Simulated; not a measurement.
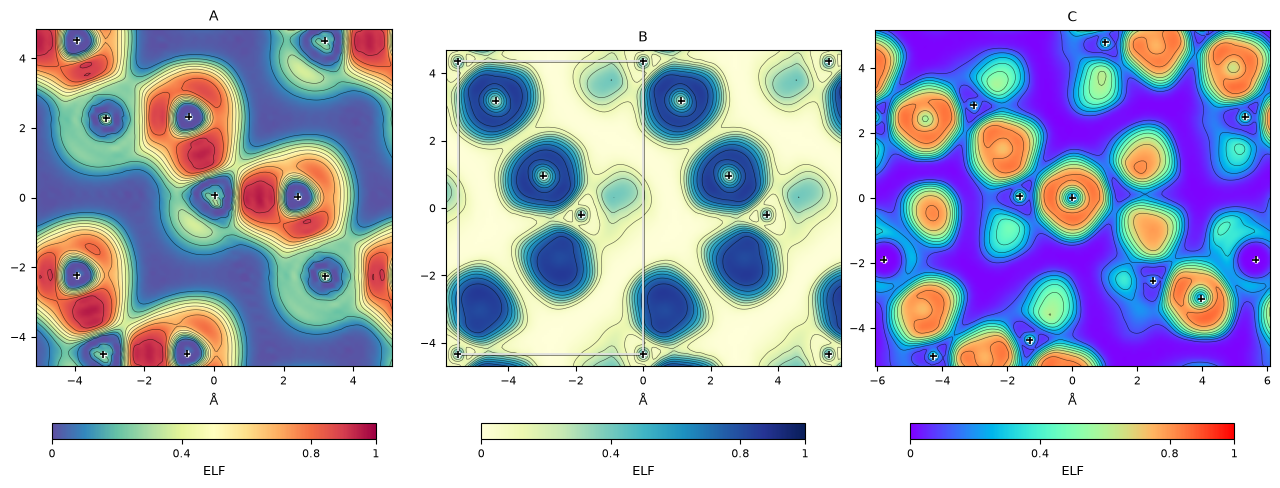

The electron localisation function of 3 systems, each on a plane through atoms (crosses mark nuclei in the plane).

The calculation used DFT PBE, scalar-relativistic, plane waves, PAW.

System 1: Al7Ga8P16 (cell with a defect), the (100) plane of the calculation cell. Spin-polarised.

```cif
data_structure
_symmetry_space_group_name_H-M 'P 1'
_symmetry_Int_Tables_number 1
_cell_length_a 9.5388
_cell_length_b 9.5388
_cell_length_c 9.5388
_cell_angle_alpha 109.433
_cell_angle_beta 109.433
_cell_angle_gamma 109.549
_cell_volume 668.14
loop_
_atom_site_label
_atom_site_type_symbol
_atom_site_fract_x
_atom_site_fract_y
_atom_site_fract_z
_atom_site_occupancy
Al1 Al 0.24574 0.99574 0.74402 1
Al2 Al 0.24828 0.50426 0.25000 1
Al3 Al 0.75426 0.99828 0.25000 1
Al4 Al 0.00000 0.25000 0.75000 1
Al5 Al 0.50000 0.75000 0.75000 1
Al6 Al 0.50000 0.25000 0.25000 1
Al7 Al 0.75172 0.50172 0.75598 1
Ga1 Ga 0.49340 0.99530 0.49540 1
Ga2 Ga 0.75200 0.25660 0.00190 1
Ga3 Ga 0.75470 0.75010 0.49810 1
Ga4 Ga 0.24530 0.24340 0.49540 1
Ga5 Ga 0.50660 0.50200 0.00190 1
Ga6 Ga 0.99990 0.99800 0.00460 1
Ga7 Ga 0.00010 0.50470 0.49810 1
Ga8 Ga 0.24800 0.74990 0.00460 1
P1 P 0.99978 0.98670 0.25000 1
P2 P 0.25055 0.24935 0.74982 1
P3 P 0.23670 0.74978 0.25000 1
P4 P 0.75091 0.24969 0.25000 1
P5 P 0.99953 0.50073 0.75018 1
P6 P 0.49935 0.00055 0.74982 1
P7 P 0.49969 0.50091 0.25000 1
P8 P 0.75073 0.74953 0.75018 1
P9 P 0.00022 0.75022 0.48692 1
P10 P 0.24909 0.99909 0.99878 1
P11 P 0.24927 0.49945 0.49880 1
P12 P 0.74945 0.99927 0.49880 1
P13 P 0.00047 0.25065 0.00120 1
P14 P 0.50065 0.75047 0.00120 1
P15 P 0.50031 0.25031 0.50122 1
P16 P 0.76330 0.51330 0.01308 1
```

System 2: SiO2, the (110) plane of the conventional cell. Space group P3₁21; a cell that goes back to a database of computed crystals (as listed there, or changed since), not necessarily the ambient phase.

```
Si O
1.0
     5.02004    0.00000    0.00000
    -2.51002    4.34748    0.00000
     0.00000    0.00000    5.50947
Si O
3 6
Direct
  0.52347 0.52347 0.00000
  0.00000 0.47653 0.66667
  0.47653 0.00000 0.33333
  0.25576 0.41446 0.79457
  0.58554 0.84130 0.12791
  0.15870 0.74424 0.46124
  0.41446 0.25576 0.20543
  0.74424 0.15870 0.53876
  0.84130 0.58554 0.87209
```

System 3: Si11SnO24 (cell charge −1, with a compensating background) (cell with a defect), the (111) plane of the calculation cell. Spin-polarised.

```
Sn Si O
1.0
     2.51002    4.34748   -5.50947
     2.51002    4.34748    5.50947
     7.53006   -4.34748    0.00000
Sn Si O
1 11 24
Cartesian
  3.6526 6.3265 0.0000
  8.7792 6.5111 0.0000
  1.2773 2.2123 0.0000
  6.4693 2.5102 0.0000
  3.9055 1.9395 3.6439
  8.7856 1.9896 3.7104
  3.8740 2.0383 -1.7712
  8.7185 2.2583 -2.0836
  4.8603 4.2558 -3.7104
  7.3583 0.0267 1.7712
  5.1265 4.3321 2.0836
  7.2569 0.0045 -3.6439
  10.2936 2.0993 -1.8548
  5.3642 1.5805 4.2942
  7.7201 -2.6035 -1.1056
  5.3189 2.0606 -1.0429
  8.3359 -0.7512 0.7198
  6.0146 3.8650 0.7776
  10.7453 3.8113 0.7223
  3.2366 -0.7665 0.6095
  6.1198 -0.9331 2.2498
  4.2204 3.0420 2.4839
  8.8894 3.1778 2.6004
  3.9325 3.1327 -2.9822
  1.4153 1.0365 1.1056
  6.6552 1.2891 1.0429
  4.2013 5.6166 1.8548
  6.2167 1.0883 -4.2942
  5.8374 4.9398 -2.6004
  8.2768 0.6245 2.9822
  3.6621 0.4859 -2.2498
  8.0543 0.8285 -2.4839
  5.4581 6.8638 -0.7223
  5.2479 -1.9278 -0.6095
  2.7115 2.4960 -0.7198
  7.8700 2.7938 -0.7776
```

**Match each panel to its system.**

Panel A is system 1, Al7Ga8P16: the plane holds Al, Ga and P. Ga–P (2.39 Å): the ELF peaks at about 0.90 in the valence shell of P, 0.7 Å from its nucleus, and is about 0.75 at the midpoint. Panel B is system 2, SiO2: the plane holds Si and O. Si–O (1.63 Å): the ELF peaks at about 0.85 between the atoms (a short, strongly polar bond). Panel C is system 3, Si11SnO24: the plane holds Sn, Si and O. Si–O (1.62 Å): the ELF peaks at about 0.85 between the atoms (a polar covalent bond).

Wall time of the runs: PBE cell relaxation (9 atoms), 42 s on 2 threads; PBE relaxation (2 runs, 31 to 36 atoms), 42 s to 2.6 min each on 4 threads. They ran on Arm Neoverse V2 or Intel Xeon Platinum 8259CL (Skylake/Cascade Lake). Launch command of the longest: `dft run input.yaml --threads 4 --pin off --max-ram 10240MiB --backend cpu --events-out ev --progress --plain --runs-dir out`. This isn't a like-for-like benchmark. The hosts were shared, so the times are rough. The program was a development build.
